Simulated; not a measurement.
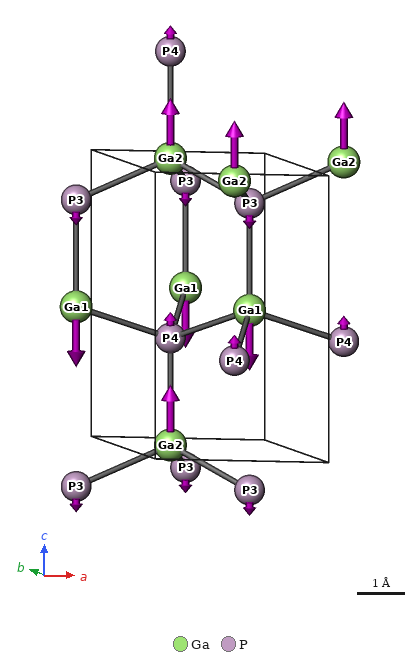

One vibrational mode of solid GaP relaxed at 5 GPa at the zone centre. The purple arrows are the displacements of the atoms (eigenvector over the root of the mass), of arbitrary overall length and sign. Style: ball-and-stick. Shown: the cell of the calculation, slightly off an axis.

Level of theory: DFT PBEsol, scalar-relativistic, plane waves, PAW.

Input file:
```yaml
crystal:
  lattice:
    - [3.7645602947, 0.0, 0.0]
    - [-1.8822801474, 3.2602048493, 0.0]
    - [0.0, 0.0, 6.2145682857]
  atoms:
    - { symbol: Ga, position: [0.6666666667, 0.3333333333, 0.5003126685] }
    - { symbol: Ga, position: [0.3333333333, 0.6666666667, 0.0003126685] }
    - { symbol: P, position: [0.6666666667, 0.3333333333, 0.8736873315] }
    - { symbol: P, position: [0.3333333333, 0.6666666667, 0.3736873315] }
basis:
  ecutwfc: 420
kpoints:
  mp_grid: { grid: [12, 12, 6] }
hamiltonian:
  xc: pbesol
scf:
  occupations: { method: fixed }
output:
  eigenvalues: true
phonons:
  method: dfpt
  dielectric: true
  rigid_motions: translations
  eigenvectors: true
```

Launched with:
```bash
dft run input.yaml --threads 1 --pin off --max-ram 3072MiB --backend cpu --events-out ev --progress --plain --runs-dir out
```

Frequencies are those without the non-analytic (LO–TO) term.

Q: What mode is this, and where does it lie in the spectrum?

A: This is the B₁ mode at 239 cm⁻¹, optical level 2 of 6, counted from below, silent by symmetry (neither infrared- nor Raman-active). All motion is along c; atoms of one kind move against one another, with no net shift of any sublattice; the kinetic energy is shared as Ga 96 %, P 4 %.

The PBEsol phonon run behind this took 8.4 min of wall time on one thread of Arm Neoverse V1, with a peak memory of 1.9 GiB. The host was shared, so the time is rough. The program was a development build.
